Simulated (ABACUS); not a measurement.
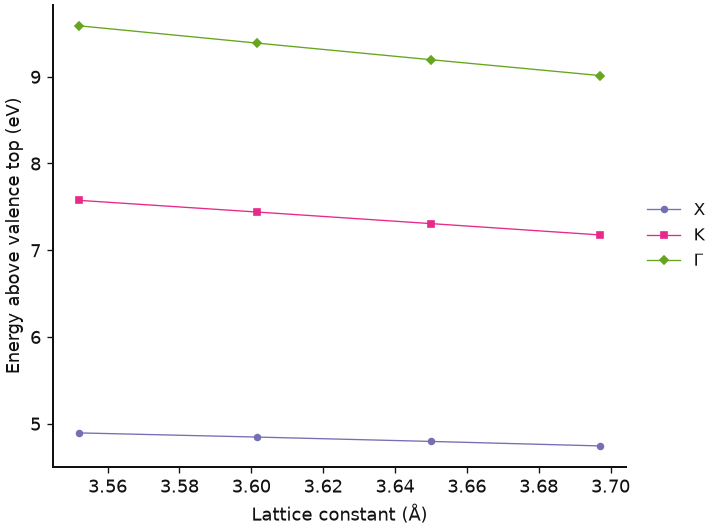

Lowest conduction level at each named k point, counted from the valence-band top at Γ.

System: zincblende BN, space group F-43m (No. 216), 2 atoms in the primitive cell. The cell is scaled uniformly. Computed with ABACUS: M06-L, SG15 ONCV 1.2 PBE, no spin polarisation, no spin-orbit coupling, 8×8×8 k mesh, 1320 eV cutoff, Fermi-Dirac smearing of 0.05 eV.

Question: How does each level move from a = 3.552 Å to a = 3.697 Å?

Answer: X falls by 0.15 eV, K falls by 0.39 eV and Γ falls by 0.58 eV.

Question: Which of these conduction levels is lowest, and does that change?

Answer: The lowest is the one at X, over the whole range, so among these points the gap stays indirect.

Question: What are the deformation potentials dE/d ln V?

Answer: Straight lines against ln V have slopes of −1.3 eV at X, −3.3 eV at K and −4.8 eV at Γ.

The values:
```csv
cell,X (eV),K (eV),Γ (eV)
a = 3.552 Å,4.89,7.57,9.59
a = 3.602 Å,4.84,7.44,9.39
a = 3.650 Å,4.79,7.31,9.20
a = 3.697 Å,4.74,7.18,9.01
```

The potentials were made for another functional. The usual form of BN is layered hexagonal.

Timing: 4 timed runs behind this (M06-L equation of state; inputs of 2 atoms) took 2.7 to 6 s of wall time each, on 4 MPI ranks of Intel Xeon Platinum 8375C (Ice Lake). Launch command: `OMP_NUM_THREADS=1 mpirun -np 4 abacus > log`. The hosts were shared with other jobs.
